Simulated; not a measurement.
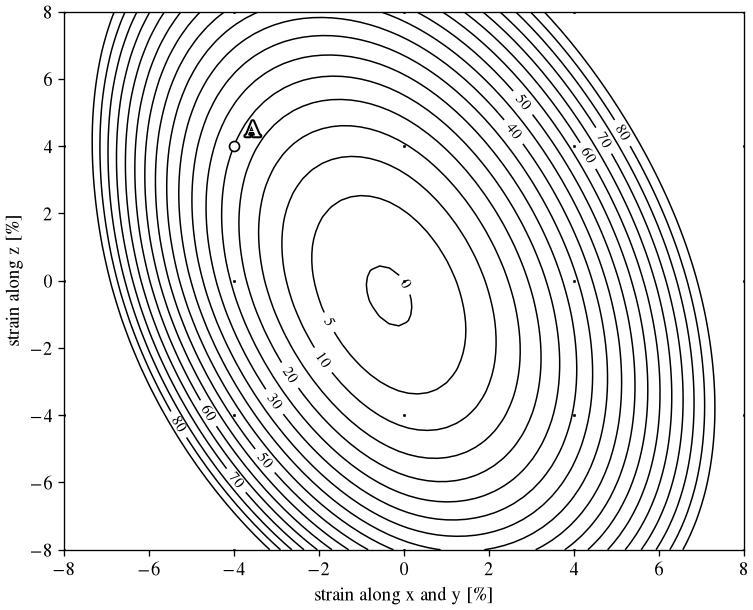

CaF₂ (Fm-3m, No. 225; 3 atoms in the cell). The cell is strained homogeneously, by one strain along x and y and another along z, with fractional coordinates fixed (x, y and z along the cube axes). The first coordinate is: strain along x and y; the second: strain along z. Grid: 5 × 5 points. Energies: meV/atom, counted from the lowest grid point. The reference cell is the one listed in the database, not relaxed at this level. Method: DFT r2SCAN, scalar-relativistic, plane waves, PAW. Settings: cutoff 500 eV, k-mesh 8×8×8, gaussian smearing 0.05 eV, no spin polarisation.

The picture shows contour lines labelled in meV/atom (none above 85), dots at the grid points, the point A. Between grid points the surface is interpolated.

**Which way does the force act at A, and how strong is it?**

A, at strain along x and y = −4 %, strain along z = 4 %, is not a stationary point. The computed force is 11 meV/atom for each 1 % towards larger values of strain along x and y and 3.2 meV/atom for each 1 % towards smaller values of strain along z.
